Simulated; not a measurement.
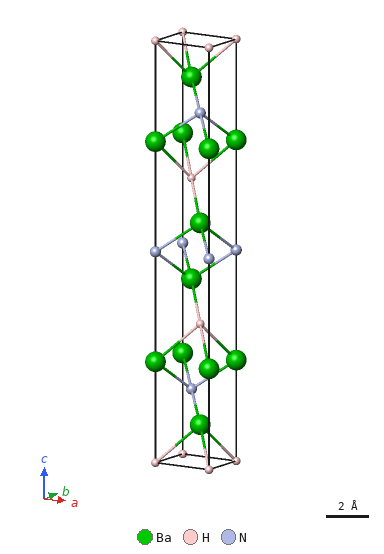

A ball-and-stick rendering, viewed slightly off an axis. Thin lines show the conventional unit cell, with boundary atoms drawn in all their periodic places. Cell: a = 4.01 Å, b = 4.01 Å, c = 20.71 Å, α = 90.00°, β = 90.00°, γ = 120.00°.

The initial geometry was a measured structure from the Crystallography Open Database. Earlier steps of the study may have refined or changed the cell and positions. It went into a calculation with the program.

> What is this?

The material is Ba2HN. The structure has R-3m (No. 166) symmetry and a rhombohedral (trigonal R) lattice. In the cell are 6 Ba, 3 H, 3 N, which makes 3 formula units. Ba is coordinated by three H and three N in a distorted octahedral arrangement (about 3.0 Å to H, 2.8 Å to N). The neighbours of H are six Ba in a distorted octahedral arrangement at about 3.0 Å. The neighbours of N are six Ba in an octahedral arrangement at about 2.8 Å. The bonds build a three-dimensional framework.

Method: DFT r2SCAN, scalar-relativistic, plane waves, PAW; a plane-wave cutoff of 500 eV, k-points about 0.15 Å⁻¹ apart, Gaussian smearing of 0.02 eV, no spin polarisation.

> What does the calculation say: metal or gapped?

A semiconductor at this level, with a gap of 1.35 eV, indirect.

> What charge does Bader's analysis assign to each element?

Ba +1.31 e; H -0.78 e; N -1.84 e.

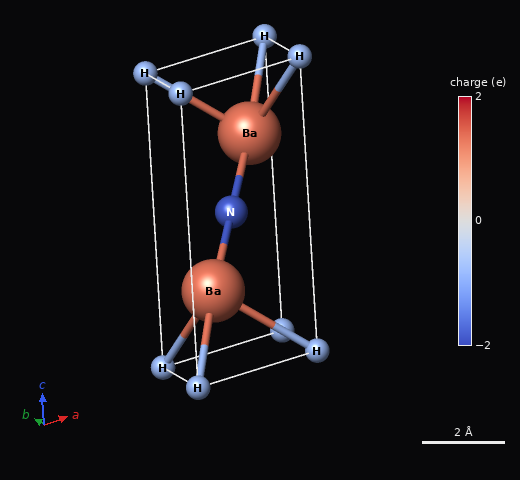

The atoms coloured by those charges. The run's cell of 4 atoms is drawn in a reduced setting, so axes and origin can differ from the first picture.

> Is the structure relaxed at this level of theory?

Yes. All forces vanish to within 0.01 eV/Å. The pressure is 0.0 GPa, close to zero.

Time and hardware: the r2SCAN single point behind this (4 atoms in its input) took 6 min of wall time on one thread of Intel Xeon at 2.5 GHz (Skylake/Cascade Lake), with a peak memory of 1.3 GiB. Launch command: `dft run input.yaml --threads 1 --pin off --max-ram 2560MiB --backend cpu --events-out ev --progress --plain --runs-dir out`. The host was shared, and the program was a development build.
